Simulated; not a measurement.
**Geometry relaxation of AlN**

System: AlN (4 atoms in the cell).
Method: DFT PBE, scalar-relativistic, plane waves, PAW, no spin polarisation.

The structure derives from a Materials Project entry.

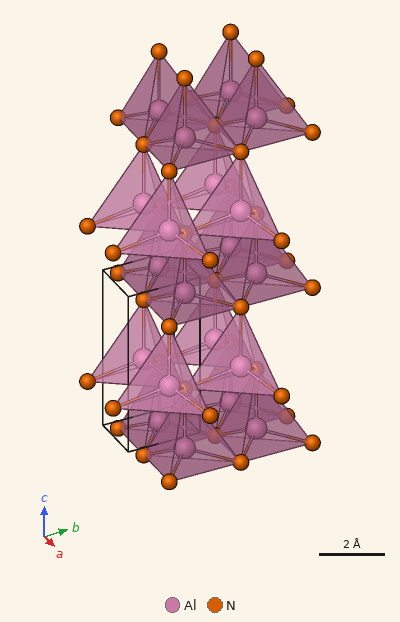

The input geometry (polyhedral view of the cell of the calculation, repeated 2 × 2 × 2, seen slightly off an axis; polyhedra are completed across the faces of the cell).

### Summary

```tsv
quantity	value
outcome	converged
space group (tolerance 0.01 Å)	P6₃mc (186)
electrons treated	16
free energy	−1848.5079 eV
Fermi energy	8.960 eV
gap on the k-point mesh	4.03 eV
pressure	0.01 GPa
final volume	42.58 Å³
largest force (length of the vector) at the end	under 0.001 eV/Å
final cell	a = 3.130 Å, b = 3.130 Å, c = 5.018 Å, α = 90.00°, β = 90.00°, γ = 120.00°
hardware	8 threads of Intel Xeon (Sapphire Rapids), 32 GiB of memory available, shared host
wall time	1.4 s (CPU time 7.9 s)
peak memory	0.43 GiB
```

### Input file
```yaml
crystal:
  lattice:
    - [3.128588136, 0.0, 0.0]
    - [-1.564294068, 2.7094368037, 0.0]
    - [0.0, 0.0, 5.016955]
  atoms:
    - { symbol: Al, position: [0.66666667, 0.33333333, 0.499287] }
    - { symbol: Al, position: [0.33333333, 0.66666667, 0.999287] }
    - { symbol: "N", position: [0.66666667, 0.33333333, 0.880713] }
    - { symbol: "N", position: [0.33333333, 0.66666667, 0.380713] }
basis:
  ecutwfc: 420
kpoints:
  mp_grid: { grid: [9, 9, 4] }
hamiltonian:
  xc: pbe
scf:
  occupations: { method: gaussian, width: 0.02 }
output:
  forces: true
  stress: true
  eigenvalues: true
  write_density: true
  write_potential: true
  elf: true
  volumetric_format: npy
relax:
  adjacent_minimum: "off"
  f_tol: 0.005
  max_steps: 80
  cell: { stress_tol: 0.05 }
```

Launched with:
```bash
dft run input.yaml --threads 8 --pin off --max-ram 16384MiB --backend cpu --events-out ev --progress --plain --runs-dir out
```

### The program's output
```
Engine: dft, x86_64-unknown-linux-gnu
Pseudopotentials: kind: paw
Pseudopotential: Al, paw, valence charge 3, recommended cutoff 420 eV (normal), Al.paw
Pseudopotential: N, paw, valence charge 5, recommended cutoff 420 eV (normal), N.paw
Functional definition: PBE
  parameter kappa = 0.804
  parameter beta = 0.06672455060314922
  exchange = pbe_x(kappa = kappa, mu = beta*pi^2/3)
  correlation = pbe_c(beta = beta)
Crystal: 4 atoms, lattice volume = 42.527 Å³
Basis set: ecut = 420 eV, 833 PW (Γ), exchange–correlation on 48×48×72 points (8 copies of the dense FFT grid, shifted against one another)
Bands: 12, of which v1, the nominal top of the filled ones, is band 8 counted from 1 (7 counted from 0)
Symmetry: 12 space group operations
Space group: P63mc (ITA 186), of the structure as read, at distance tolerance 3.5e-5 Å
k-points: 36 of 324 (time reversal used)
Non-local potential: Al, projectors of the file, l = 0: 2, l = 1: 2, l = 2: 1
Non-local potential: N, projectors of the file, l = 0: 2, l = 1: 2, l = 2: 1
PAW form: soft (Blöchl's): semilocal exchange-correlation on the pseudo side does not see the compensation charge
PAW one-centre angular grid: Al, 110 points (default); XC on 64 Gauss nodes
PAW one-centre angular grid: N, 110 points (default); XC on 64 Gauss nodes
Initial density: superposition of atomic densities (neutral atoms: chi_scale 0, normalization atom), corrected by the library's trained network
Initial wavefunctions: pseudopotential atomic-orbital guess
Functional: x = pbe(κ = 0.804, μ = 0.2195149727645171), c = pbe(β = 0.06672455060314922)
SCF iter   1: F=—  HF=-1848.507663 eV  |F-HF|=—  |Δ(HF+E_count)|=         —  Δρ=8.14e-4  dr2=1.31e-4  ethr=1.77e-3  ⟨swp⟩=6.1  Hψ=2915  notcnv=0
preconditioner: auto → none  [insulator: Δε(μ)=4.044 eV  Ē_g=12.992 eV  σ=0.020 eV  W_gap=1.00  n_scr=2 (ndim 8)  ℏωp=22.8 eV  f_vac=0.000  D(μ)=0.00/eV (n_scr^D=0)  ε∞_Penn≈4.1]
SCF iter   2: F=—  HF=-1848.508005 eV  |F-HF|=—  |Δ(HF+E_count)|=   3.42e-4  Δρ=3.94e-4  dr2=2.04e-5  ethr=8.17e-7  ⟨swp⟩=2.3  Hψ=1049  notcnv=0
SCF iter   3: F=—  HF=-1848.507850 eV  |F-HF|=—  |Δ(HF+E_count)|=   1.56e-4  Δρ=6.23e-5  dr2=6.45e-7  ethr=1.27e-7  ⟨swp⟩=2.2  Hψ=692  notcnv=0
iter 4 did not close the SCF: its close was put off for the readings that it lacked (scf_convergence_deferred on its scf_iter line)
SCF iter   4: F=-1848.507852 eV  HF=-1848.507852 eV  |F-HF|=1.11e-8  |Δ(HF+E_count)|=   1.99e-6  Δρ=9.79e-6  dr2=1.66e-8  ethr=4.03e-9  ⟨swp⟩=2.1  Hψ=705  notcnv=0
iter 5 did not close the SCF: its close was put off for the readings that it lacked (scf_convergence_deferred on its scf_iter line)
SCF iter   5: F=-1848.507852 eV  HF=-1848.507852 eV  |F-HF|=5.62e-10  |Δ(HF+E_count)|=   1.34e-8  Δρ=1.86e-6  dr2=8.06e-10  ethr=1.04e-10  ⟨swp⟩=2.6  Hψ=744  notcnv=0
SCF iter   6: F=-1848.507852 eV  HF=-1848.507852 eV  |F-HF|=9.55e-12  |Δ(HF+E_count)|=  2.46e-10  Δρ=1.75e-7  dr2=5.62e-12  ethr=5.04e-12  ⟨swp⟩=4.1  Hψ=2103  notcnv=0
SCF 1 converged in 6 iterations: F = -1848.507852 eV  dr2 = 5.62e-12
  greatest PAW one-centre occupation: 0.787 electrons in one spin orbital (limit 2), on the N atom at site 2 (counted from 0), in its partial waves of l = 0
relax step   1: F+E_penalty+E_count = -1848.50785171 eV  Δ(F+E_penalty+E_count) = +0.000e0 eV  max|allowed force component| = 3.823e-3 eV/Å  Δτ_max = 0.0000 Å  P = +0.252 GPa  Ω = 42.527 Å³  (6 SCF iters, accepted)
Crystal: 4 atoms, lattice volume = 42.555 Å³
Initial density: handed on by an earlier stage of this run
Initial wavefunctions: those handed on with the density
iter 1 solved again at ethr=6.43e-8 eV; its pass at ethr=3.10e-3 eV (dr2=1.03e-5 eV) is discarded
SCF iter   1: F=—  HF=-1848.508044 eV  |F-HF|=—  |Δ(HF+E_count)|=         —  Δρ=1.48e-4  dr2=1.06e-5  ethr=6.43e-8  ⟨swp⟩=1.0  Hψ=2618  notcnv=0
preconditioner: auto → none  [insulator: Δε(μ)=4.039 eV  Ē_g=12.988 eV  σ=0.020 eV  W_gap=1.00  n_scr=2 (ndim 8)  ℏωp=22.8 eV  f_vac=0.000  D(μ)=0.00/eV (n_scr^D=0)  ε∞_Penn≈4.1]
SCF iter   2: F=—  HF=-1848.507803 eV  |F-HF|=—  |Δ(HF+E_count)|=   2.41e-4  Δρ=2.89e-5  dr2=3.79e-7  ethr=6.43e-8  ⟨swp⟩=2.1  Hψ=641  notcnv=0
iter 3 did not close the SCF: its close was put off for the readings that it lacked (scf_convergence_deferred on its scf_iter line)
SCF iter   3: F=-1848.507803 eV  HF=-1848.507803 eV  |F-HF|=3.62e-9  |Δ(HF+E_count)|=   8.28e-8  Δρ=1.03e-5  dr2=3.16e-8  ethr=2.37e-9  ⟨swp⟩=2.0  Hψ=682  notcnv=0
iter 4 did not close the SCF: its close was put off for the readings that it lacked (scf_convergence_deferred on its scf_iter line)
SCF iter   4: F=-1848.507803 eV  HF=-1848.507803 eV  |F-HF|=8.53e-11  |Δ(HF+E_count)|=   1.20e-9  Δρ=6.90e-7  dr2=1.04e-10  ethr=1.97e-10  ⟨swp⟩=2.1  Hψ=722  notcnv=0
iter 5 did not close the SCF: its close was put off for the readings that it lacked (scf_convergence_deferred on its scf_iter line)
SCF iter   5: F=-1848.507803 eV  HF=-1848.507803 eV  |F-HF|=4.09e-12  |Δ(HF+E_count)|=  9.94e-11  Δρ=1.39e-7  dr2=4.42e-12  ethr=1.00e-12  ⟨swp⟩=2.9  Hψ=769  notcnv=0
SCF iter   6: F=-1848.507803 eV  HF=-1848.507803 eV  |F-HF|=4.55e-13  |Δ(HF+E_count)|=  5.46e-12  Δρ=1.84e-8  dr2=9.36e-14  ethr=1.00e-12  ⟨swp⟩=3.0  Hψ=1585  notcnv=0
SCF 2 converged in 6 iterations: F = -1848.507803 eV  dr2 = 9.36e-14
  greatest PAW one-centre occupation: 0.787 electrons in one spin orbital (limit 2), on the N atom at site 3 (counted from 0), in its partial waves of l = 0
relax step   2: F+E_penalty+E_count = -1848.50780278 eV  Δ(F+E_penalty+E_count) = +4.892e-5 eV  max|allowed force component| = 2.489e-3 eV/Å  Δτ_max = 0.0002 Å  P = +0.121 GPa  Ω = 42.555 Å³  energy of the carried Pulay correction = -8.419e-5 eV  (6 SCF iters, dr2 threshold 1.88e-7 eV, accepted)
Crystal: 4 atoms, lattice volume = 42.580 Å³
iter 1 solved again at ethr=5.61e-8 eV; its pass at ethr=3.10e-3 eV (dr2=8.98e-6 eV) is discarded
SCF iter   1: F=—  HF=-1848.507975 eV  |F-HF|=—  |Δ(HF+E_count)|=         —  Δρ=1.37e-4  dr2=9.24e-6  ethr=5.61e-8  ⟨swp⟩=1.0  Hψ=2618  notcnv=0
preconditioner: auto → none  [insulator: Δε(μ)=4.033 eV  Ē_g=12.983 eV  σ=0.020 eV  W_gap=1.00  n_scr=2 (ndim 8)  ℏωp=22.8 eV  f_vac=0.000  D(μ)=0.00/eV (n_scr^D=0)  ε∞_Penn≈4.1]
SCF iter   2: F=—  HF=-1848.507734 eV  |F-HF|=—  |Δ(HF+E_count)|=   2.41e-4  Δρ=2.52e-5  dr2=3.03e-7  ethr=5.61e-8  ⟨swp⟩=2.1  Hψ=648  notcnv=0
iter 3 did not close the SCF: its close was put off for the readings that it lacked (scf_convergence_deferred on its scf_iter line)
SCF iter   3: F=-1848.507734 eV  HF=-1848.507734 eV  |F-HF|=3.32e-9  |Δ(HF+E_count)|=   6.65e-8  Δρ=9.31e-6  dr2=2.57e-8  ethr=1.89e-9  ⟨swp⟩=2.0  Hψ=685  notcnv=0
iter 4 did not close the SCF: its close was put off for the readings that it lacked (scf_convergence_deferred on its scf_iter line)
SCF iter   4: F=-1848.507734 eV  HF=-1848.507734 eV  |F-HF|=4.07e-11  |Δ(HF+E_count)|=   1.54e-9  Δρ=6.61e-7  dr2=1.01e-10  ethr=1.60e-10  ⟨swp⟩=2.1  Hψ=721  notcnv=0
iter 5 did not close the SCF: its close was put off for the readings that it lacked (scf_convergence_deferred on its scf_iter line)
SCF iter   5: F=-1848.507734 eV  HF=-1848.507734 eV  |F-HF|=9.55e-12  |Δ(HF+E_count)|=  5.18e-11  Δρ=1.80e-7  dr2=5.95e-12  ethr=1.00e-12  ⟨swp⟩=2.1  Hψ=721  notcnv=0
SCF iter   6: F=-1848.507734 eV  HF=-1848.507734 eV  |F-HF|=0.00e0  |Δ(HF+E_count)|=  1.09e-11  Δρ=1.35e-8  dr2=4.93e-14  ethr=1.00e-12  ⟨swp⟩=3.3  Hψ=1596  notcnv=0
SCF 3 converged in 6 iterations: F = -1848.507734 eV  dr2 = 4.93e-14
relax step   3: F+E_penalty+E_count = -1848.50773399 eV  Δ(F+E_penalty+E_count) = +6.879e-5 eV  max|allowed force component| = 3.908e-4 eV/Å  Δτ_max = 0.0001 Å  P = -0.000 GPa  Ω = 42.580 Å³  energy of the carried Pulay correction = -1.632e-4 eV  (6 SCF iters, accepted)
Initial wavefunctions: pseudopotential atomic-orbital guess (no wavefunctions were taken with the density)
iter 1 solved again at ethr=9.36e-9 eV; its pass at ethr=3.10e-3 eV (dr2=1.50e-6 eV) is discarded
SCF iter   1: F=—  HF=-1848.508103 eV  |F-HF|=—  |Δ(HF+E_count)|=         —  Δρ=8.77e-6  dr2=6.56e-9  ethr=9.36e-9  ⟨swp⟩=3.1  Hψ=4192  notcnv=0
preconditioner: auto → none  [insulator: Δε(μ)=4.034 eV  Ē_g=12.984 eV  σ=0.020 eV  W_gap=1.00  n_scr=2 (ndim 8)  ℏωp=22.8 eV  f_vac=0.000  D(μ)=0.00/eV (n_scr^D=0)  ε∞_Penn≈4.1]
SCF iter   2: F=—  HF=-1848.507865 eV  |F-HF|=—  |Δ(HF+E_count)|=   2.38e-4  Δρ=4.42e-6  dr2=1.73e-9  ethr=4.10e-11  ⟨swp⟩=3.3  Hψ=902  notcnv=0
SCF iter   3: F=—  HF=-1848.507865 eV  |F-HF|=—  |Δ(HF+E_count)|=   2.56e-9  Δρ=2.73e-6  dr2=5.66e-10  ethr=1.08e-11  ⟨swp⟩=1.0  Hψ=432  notcnv=0
iter 4 did not close the SCF: its close was put off for the readings that it lacked (scf_convergence_deferred on its scf_iter line)
SCF iter   4: F=-1848.507865 eV  HF=-1848.507865 eV  |F-HF|=1.82e-12  |Δ(HF+E_count)|=   1.85e-9  Δρ=1.40e-7  dr2=2.40e-12  ethr=3.54e-12  ⟨swp⟩=2.1  Hψ=679  notcnv=0
iter 5 did not close the SCF: its close was put off for the readings that it lacked (scf_convergence_deferred on its scf_iter line)
SCF iter   5: F=-1848.507865 eV  HF=-1848.507865 eV  |F-HF|=2.27e-13  |Δ(HF+E_count)|=  2.73e-12  Δρ=5.66e-8  dr2=4.84e-13  ethr=1.00e-12  ⟨swp⟩=1.0  Hψ=432  notcnv=0
iter 6 did not close the SCF: its close was put off for the readings that it lacked (scf_convergence_deferred on its scf_iter line)
SCF iter   6: F=-1848.507865 eV  HF=-1848.507865 eV  |F-HF|=4.55e-13  |Δ(HF+E_count)|=  9.09e-13  Δρ=2.89e-8  dr2=1.01e-13  ethr=1.00e-12  ⟨swp⟩=1.0  Hψ=432  notcnv=0
iter 7 did not close the SCF: its close was put off for the readings that it lacked (scf_convergence_deferred on its scf_iter line)
SCF iter   7: F=-1848.507865 eV  HF=-1848.507865 eV  |F-HF|=9.09e-13  |Δ(HF+E_count)|=  9.09e-13  Δρ=1.17e-8  dr2=1.58e-14  ethr=1.00e-12  ⟨swp⟩=1.0  Hψ=432  notcnv=0
SCF iter   8: F=-1848.507865 eV  HF=-1848.507865 eV  |F-HF|=2.27e-13  |Δ(HF+E_count)|=  4.55e-13  Δρ=3.30e-9  dr2=1.22e-15  ethr=1.00e-12  ⟨swp⟩=2.0  Hψ=1296  notcnv=0
SCF 4 converged in 8 iterations: F = -1848.507865 eV  dr2 = 1.22e-15
relax step   4: F+E_penalty+E_count = -1848.50786471 eV  Δ(F+E_penalty+E_count) = -1.307e-4 eV  max|allowed force component| = 4.088e-4 eV/Å  Δτ_max = 0.0000 Å  P = +0.006 GPa  Ω = 42.580 Å³  stress off target by 6.95e-3 GPa  SCF on the basis re-selected at this cell (its energy is not comparable with the rows above)  (8 SCF iters)
```

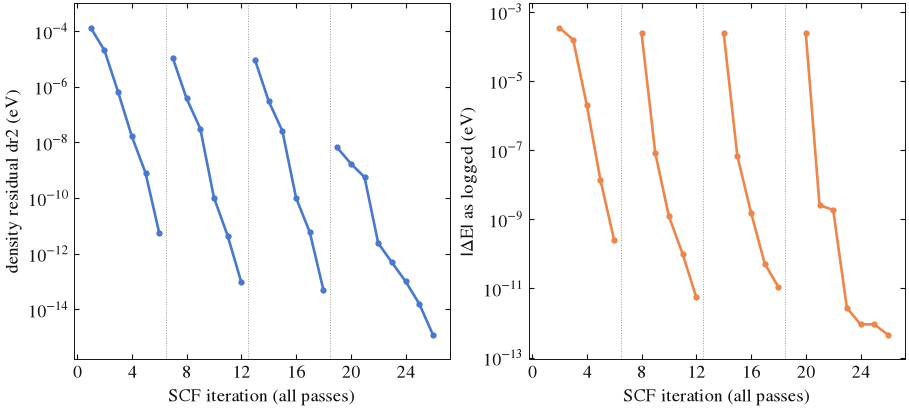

Convergence of the self-consistent field: density residual dr2 and size of the energy change against the SCF iteration. The dotted lines part the SCF passes of the relaxation: geometry steps, rejected trials and re-solves on a re-selected basis. The passes take 6, 6, 6 and 8 iterations.

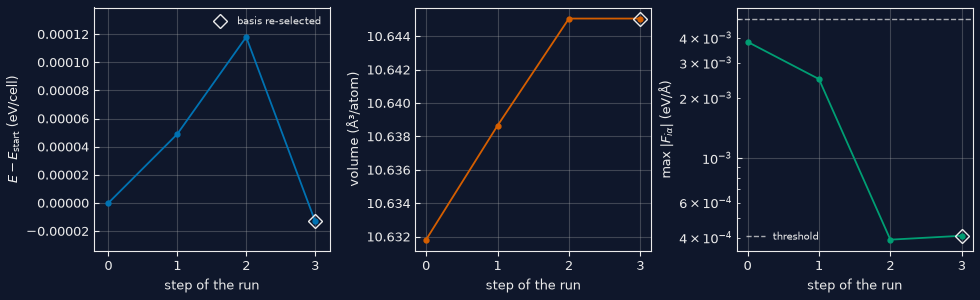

Progress of the relaxation, step by step (the first geometry is step 0 here and step 1 in the log). The atoms keep their places relative to the cell (all moves are under 0.005 Å). The energy rises by 0.1 meV per cell of the calculation in 2 geometry steps. Largest force component: 0.0038 eV/Å at the start, 0.00041 eV/Å at the end. The pressure goes from 0.25 to 0.01 GPa. A last SCF at the same geometry on a re-selected plane-wave basis shifts the energy by −0.1 meV per cell of the calculation.

```
basis re-selected at this cell: Δ(F+E_penalty+E_count) = -1.307e-4 eV, ΔP = +0.006 GPa vs the last step (what re-selecting the basis moved, of the pressure what is left beyond the Pulay correction that the steps carried, after the strain that the cell walked since its last selection, with what the two solves' SCF thresholds leave and, on support functions, any second-order correction that the steps lacked; it is no measure of the basis error at this ecutwfc). This SCF's stress stands 6.95e-3 GPa from its target on what of the cell is left free (relax.cell.stress_tol is 5.00e-2 GPa) and its largest allowed force component is 4.09e-4 eV/Å (relax.f_tol is 5.00e-3 eV/Å): within both
SCF converged after 8 iterations
Free energy (F): -1848.507865 eV
Harris-Foulkes:  -1848.507865 eV  (|F-HF|=2.27e-13)
Internal energy: -1848.507865 eV  (E = F + TS)
E sigma→0 (E₀):  -1848.507865 eV
Fermi energy:    8.960282 eV
--- Per-component energies (eV) ---
  E_band       = 27.854894
  E_kinetic    = 317.322381
  E_local      = -451.605019  (includes V_loc(G=0)·N_el)
  E_nonlocal   = 110.503506
  E_hartree    = 156.640854
  E_xc         = -203.250353
  E_vxc        = -215.380394  (∫ρ·V_xc dr)
  E_paw        = -1190.066832  (= ΣΔE_a)
  E_vpaw       = -46.267483  (= ΣTr[D̂ρ^β])
  E_aug_tail   = 0.000195  (compensation charges beyond the density's cutoff)
  E_ewald      = -588.052597
  E_smearing   = -0.000000  (= −TS)
  E_closure    = 0.000000  (closes the sum)
  Σ components = -1848.507865   (vs F -1848.507865, Δ=0.00e0)
--- Forces (eV/Å), atoms counted from 1 ---
  atom   1  Al    -0.00000000     0.00000000    -0.00041478
  atom   2  Al     0.00000000    -0.00000000    -0.00041478
  atom   3  N      0.00000000    -0.00000000     0.00040288
  atom   4  N     -0.00000000     0.00000000     0.00040288
  max |Σ_I F_I| component: 2.38e-5 eV/Å
--- Stress (GPa, compression-positive) ---
        0.005125       0.000000      -0.000000
        0.000000       0.005125       0.000000
       -0.000000       0.000000       0.006948
  P = ⅓ Tr σ = 0.0057 GPa (0.057 kbar)
--- Band table (eV; the first three rows and the last of 36) ---
  k-point 0: bands = ["-8.1119", "-6.0340", "1.0473", "6.1012", "6.1012", "6.7406", "6.7406", "6.9432", "10.9773", "13.4569", "17.3963", "17.9791"]
  k-point 1: bands = ["-7.8812", "-6.4497", "1.8231", "5.7408", "6.1900", "6.1900", "6.6425", "6.6425", "11.9477", "13.5708", "17.0662", "17.9512"]
  k-point 2: bands = ["-7.2487", "-7.2487", "3.6467", "3.6467", "6.4118", "6.4118", "6.4118", "6.4118", "13.2502", "13.2502", "17.1194", "17.1194"]
  k-point 35: bands = ["-5.6435", "-5.6435", "2.1738", "2.1738", "3.1646", "3.1646", "6.1571", "6.1571", "14.2971", "14.2971", "14.6574", "14.6574"]
--- Relaxed structure (3 steps of the walk, 3 accepted, 1 SCFs on fresh bases) ---
  F+E_penalty+E_count = -1848.50786471 eV   max|allowed force component| = 4.088e-4 eV/Å   (the final SCF, on the basis selected at the relaxed cell)
  cell:  # Å, volume = 42.5802 Å³
    - [3.130203662875304, -7.365265151067685e-33, 0.0]
    - [-1.565101831437652, 2.7108358910691144, 3.652446735578201e-20]
    - [-2.768161873768644e-34, 6.763088508683653e-20, 5.018019355467479]
  atoms:
    - { symbol: Al, position: [0.6666666666666666, 0.3333333333333333, 0.4992349452679724] }
    - { symbol: Al, position: [0.3333333333333333, 0.6666666666666666, 0.9992349452679723] }
    - { symbol: N, position: [0.6666666666666666, 0.3333333333333333, 0.8807650547320278] }
    - { symbol: N, position: [0.3333333333333333, 0.6666666666666666, 0.3807650547320277] }
```

### Trajectory as extended XYZ (Å, eV, eV/Å), 4 frames, from step=1 to step=4
```
4
Lattice="3.1286 0.0000 0.0000 -1.5643 2.7094 0.0000 0.0000 0.0000 5.0170" Properties=species:S:1:pos:R:3:forces:R:3 step=1 energy=-1848.50785 pressure_GPa=0.25
Al    1.5643    0.9031    2.5049    0.0000   0.0000  -0.0038
Al    0.0000    1.8063    5.0134    0.0000   0.0000  -0.0038
N     1.5643    0.9031    4.4185    0.0000   0.0000   0.0038
N     0.0000    1.8063    1.9100    0.0000   0.0000   0.0038
4
Lattice="3.1295 0.0000 0.0000 -1.5648 2.7102 0.0000 0.0000 0.0000 5.0172" Properties=species:S:1:pos:R:3:forces:R:3 step=2 energy=-1848.50780 pressure_GPa=0.12
Al    1.5648    0.9034    2.5048    0.0000   0.0000  -0.0025
Al    0.0000    1.8068    5.0134    0.0000   0.0000  -0.0025
N     1.5648    0.9034    4.4188    0.0000   0.0000   0.0025
N     0.0000    1.8068    1.9103    0.0000   0.0000   0.0025
4
Lattice="3.1302 0.0000 0.0000 -1.5651 2.7108 0.0000 0.0000 0.0000 5.0180" Properties=species:S:1:pos:R:3:forces:R:3 step=3 energy=-1848.50773 pressure_GPa=-0.00
Al    1.5651    0.9036    2.5052    0.0000   0.0000  -0.0004
Al    0.0000    1.8072    5.0142    0.0000   0.0000  -0.0004
N     1.5651    0.9036    4.4197    0.0000   0.0000   0.0004
N     0.0000    1.8072    1.9107    0.0000   0.0000   0.0004
4
Lattice="3.1302 0.0000 0.0000 -1.5651 2.7108 0.0000 0.0000 0.0000 5.0180" Properties=species:S:1:pos:R:3:forces:R:3 step=4 energy=-1848.50787 pressure_GPa=0.01
Al    1.5651    0.9036    2.5052    0.0000   0.0000  -0.0004
Al    0.0000    1.8072    5.0142    0.0000   0.0000  -0.0004
N     1.5651    0.9036    4.4197    0.0000   0.0000   0.0004
N     0.0000    1.8072    1.9107    0.0000   0.0000   0.0004
```

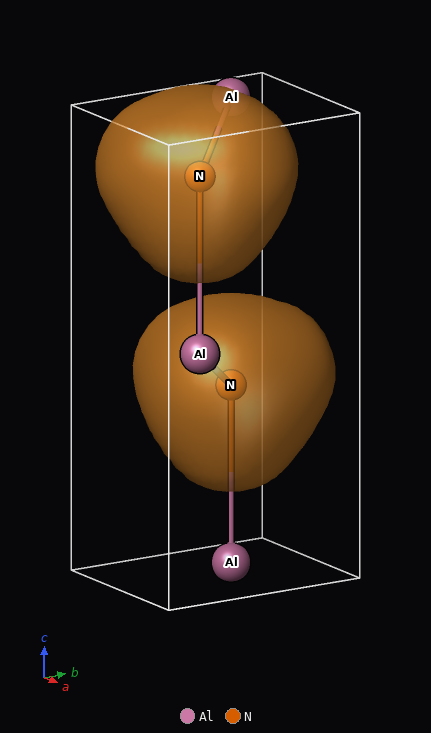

Isosurface of the valence electron density at 0.4 e/Å³ (orange), seen slightly off an axis. Sticks mark near contacts. The outline is the cell set on symmetry axes. At this value the density breaks into separate islands; it holds about 65 % of the electrons treated as valence. On the grid the lowest density along these lines, outside the cores, is 0.56 e/Å³ (Al–N, 1.90 Å). Core electrons are frozen (PAW), so the fields are smoothed inside the atomic spheres.

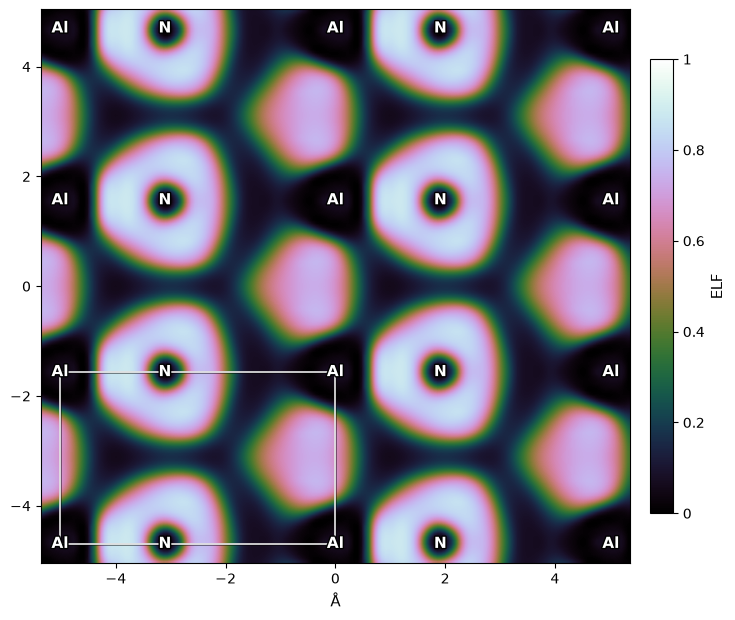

Electron localisation function on the (11̄0) plane of the conventional cell. Atoms in the plane: Al and N. Al–N (1.91 Å): the ELF is about 0.85 at the midpoint.
